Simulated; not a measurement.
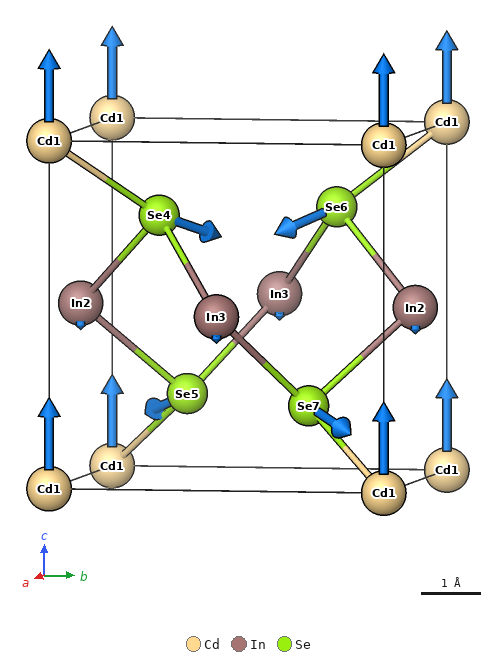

One vibrational mode of a crystal of CdIn$_{2}$Se$_{4}$ at the zone centre. The blue arrows are the displacements of the atoms (eigenvector over the root of the mass), of arbitrary overall length and sign. Style: ball-and-stick. Shown: the cell of the calculation, from a free direction.

The calculation used DFT PBEsol, scalar-relativistic, plane waves, PAW.

Input file:
```yaml
crystal:
  lattice:
    - [5.7779274939, 0.0, 0.0]
    - [0.0, 5.7779274939, 0.0]
    - [0.0, 0.0, 5.9185385218]
  atoms:
    - { symbol: Cd, position: [0.0, 0.0, 0.0] }
    - { symbol: In, position: [0.5, 0.0, 0.5] }
    - { symbol: In, position: [0.0, 0.5, 0.5] }
    - { symbol: Se, position: [0.7233409373, 0.2766590627, 0.7711359214] }
    - { symbol: Se, position: [0.2766590627, 0.2766590627, 0.2288640786] }
    - { symbol: Se, position: [0.2766590627, 0.7233409373, 0.7711359214] }
    - { symbol: Se, position: [0.7233409373, 0.7233409373, 0.2288640786] }
basis:
  ecutwfc: 420
kpoints:
  mp_grid: { grid: [6, 6, 6] }
hamiltonian:
  xc: pbesol
scf:
  occupations: { method: gaussian, width: 0.05 }
output:
  eigenvalues: true
phonons:
  method: fd
  supercell: [1, 1, 1]
  amplitude: 0.02
  eigenvectors: true
  dielectric: false
```

Run as
```bash
dft run input.yaml --threads 2 --pin off --max-ram 5120MiB --backend cpu --events-out ev --progress --plain --runs-dir out
```

Frequencies are those without the non-analytic (LO–TO) term.

**Describe the mode and give its frequency.**

This is the B₂ mode at 157 cm⁻¹, optical level 6 of 13, counted from below, infrared- and Raman-active by symmetry. It stretches the Cd–Se bonds (2.64 Å); the kinetic energy is shared as Se 67 %, Cd 32 %, In 1 %.

Cost: the PBEsol phonon run behind this took 6.2 min of wall time on 2 threads of Arm Neoverse V2, with a peak memory of 1.3 GiB. The host was shared, so the time is rough. The program was a development build.
